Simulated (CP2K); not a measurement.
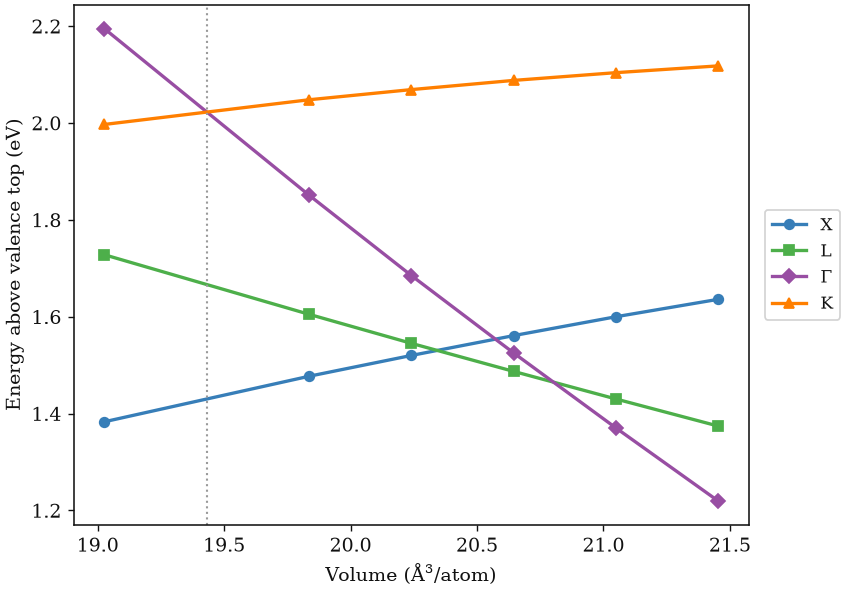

Lowest conduction level at each named k point, counted from the valence-band top at Γ. One run is left out (dotted line).

System: zincblende GaP, space group F-43m, 2 atoms in the primitive cell. The cell is scaled uniformly. Computed with CP2K 2026.2: PBEsol, POTENTIAL_UZH Ga GTH-PBE-q13, P GTH-PBE-q5; TZVP-MOLOPT-PBE-GTH basis, no spin polarisation, no spin-orbit coupling, 8×8×8 k mesh, Fermi-Dirac smearing of 0.05 eV.

| volume | X (eV) | L (eV) | Γ (eV) | K (eV) |
| --- | --- | --- | --- | --- |
| 19.03 Å³/atom | 1.38 | 1.73 | 2.19 | 2.00 |
| 19.84 Å³/atom | 1.48 | 1.60 | 1.85 | 2.05 |
| 20.24 Å³/atom | 1.52 | 1.54 | 1.68 | 2.07 |
| 20.65 Å³/atom | 1.56 | 1.49 | 1.53 | 2.09 |
| 21.05 Å³/atom | 1.60 | 1.43 | 1.37 | 2.10 |
| 21.45 Å³/atom | 1.64 | 1.37 | 1.22 | 2.12 |

Estimate the values at 19.43 Å³/atom.

Fits through the other points against the logarithm of the volume give 1.43 eV at X, 1.67 eV at L, 2.02 eV at Γ and 2.02 eV at K (straight lines). The run itself gives 1.43, 1.67, 2.02 and 2.02 eV, within 0.01 eV of the estimates.

What are the deformation potentials dE/d ln V?

Straight lines against ln V have slopes of +2.1 eV at X, −2.9 eV at L, −8.1 eV at Γ and +1.0 eV at K.

Does the lowest of these conduction levels change place?

Going by straight lines between the points, the lowest is the one at X up to about 20.34 Å³/atom, the one at L up to about 20.80 Å³/atom and the one at Γ beyond. With the valence top at Γ, the lowest of these transitions turns from indirect to direct near 20.80 Å³/atom.

The potentials were made for another functional. The basis of atomic orbitals isn't converged, which shifts gaps and empty levels. Measured GaP has its conduction bottom near X; the order of its valleys hangs on the functional and the volume. LDA, GGA and most meta-GGA functionals understate gaps.

Wall times with 2 atoms in the input: PBEsol band structure, 33 s on one thread of AMD EPYC 9R45 (Zen 5); PBEsol single point (6 runs), 32 to 38 s each on one thread of Arm Neoverse V2. Launch command of the longest: `OMP_NUM_THREADS=1 cp2k.psmp -i gap_eos.inp -o gap_eos.out`. Each time covers all that its run computed. The hosts were shared with other jobs.
